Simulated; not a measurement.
System: SrO, space group P6_3/mmc (No. 194).

Structure:
```
CELL_PARAMETERS angstrom
3.55329 0.00000 0.00000
-1.77664 3.07724 0.00000
0.00000 0.00000 6.21730
ATOMIC_POSITIONS crystal
Sr 0.33333 0.66667 0.25000
Sr 0.66667 0.33333 0.75000
O 0.00000 0.00000 0.00000
O 0.00000 0.00000 0.50000
```

Method: all atoms of one element of a crystal moved along a line, all else fixed, by plane-wave density functional theory with PAW datasets, free energies less that of the undisturbed cell, pressure positive in compression; scalar-relativistic. Level: LDA, no spin polarisation.

```csv
setting,value
wave cutoff,420 eV
k mesh,9×9×4
occupations,Gaussian
smearing width,0.05 eV
k shift,"(0, 0, 0) (mesh steps)"
start,as given
moved element,O
direction,"(0, 0, 1) (Cartesian unit vector)"
```

The points at displacement −0.375, −0.125, 0.25 and 0.5 follow from computed ones by symmetry.

Predict the energy change, force along the direction (sum over moved atoms), pressure and gap on the k mesh against displacement. The displacement takes the values −0.5000, −0.3750, −0.2500, −0.1250, 0.0000, 0.0625, 0.1250, 0.1875, 0.2500, 0.3125, 0.3750, 0.4375, 0.5000 Å.

The energy rises on both sides of the starting structure, which is therefore the lowest of these points. The energy change is 0.5455 eV/cell at displacement −0.5000 Å and 0.5455 eV/cell at 0.5000 Å; the lowest computed point is at displacement 0.0000 Å (0.0000 eV/cell), in a single well. The force along the direction (sum over moved atoms) falls from 2.55 eV/Å at displacement −0.5000 Å to −2.55 eV/Å at 0.5000 Å, and changes sign near 0.00 Å. The pressure goes from 2.091 GPa at displacement −0.5000 Å to 2.091 GPa at 0.5000 Å, not monotonically, with a low of −5.626 GPa at 0.0000 Å, and changes sign near −0.42 Å and 0.43 Å.

```csv
displacement (Å),energy change (eV/cell),force along the direction (sum over moved atoms) (eV/Å),pressure (GPa),gap on the k mesh (eV)
-0.5000,0.5455,2.55,2.091,3.182
-0.3750,0.2817,1.70,-1.285,3.222
-0.2500,0.1155,0.99,-3.707,3.124
-0.1250,0.0272,0.44,-5.149,2.941
0.0000,0.0000,0.00,-5.626,2.868
0.0625,0.0067,-0.22,-5.507,2.887
0.1250,0.0272,-0.44,-5.149,2.941
0.1875,0.0628,-0.70,-4.550,3.025
0.2500,0.1155,-0.99,-3.707,3.124
0.3125,0.1876,-1.32,-2.618,3.189
0.3750,0.2817,-1.70,-1.285,3.222
0.4375,0.4003,-2.11,0.288,3.214
0.5000,0.5455,-2.55,2.091,3.182
```

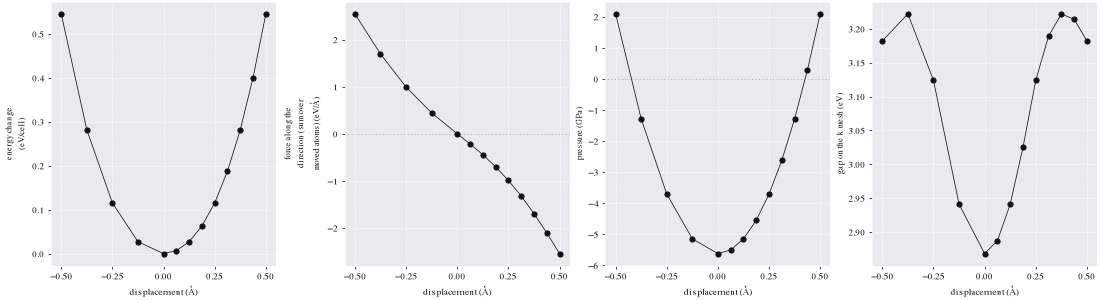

Limits of the calculation: odd k mesh can miss points on the zone edge; reference crystal is not relaxed.

Time and hardware: 9 of the runs behind this (LDA single point; inputs of 4 atoms) took 2.5 to 3.8 s of wall time each (median 3.5 s), on one thread (processor not recorded). The program was a development build.
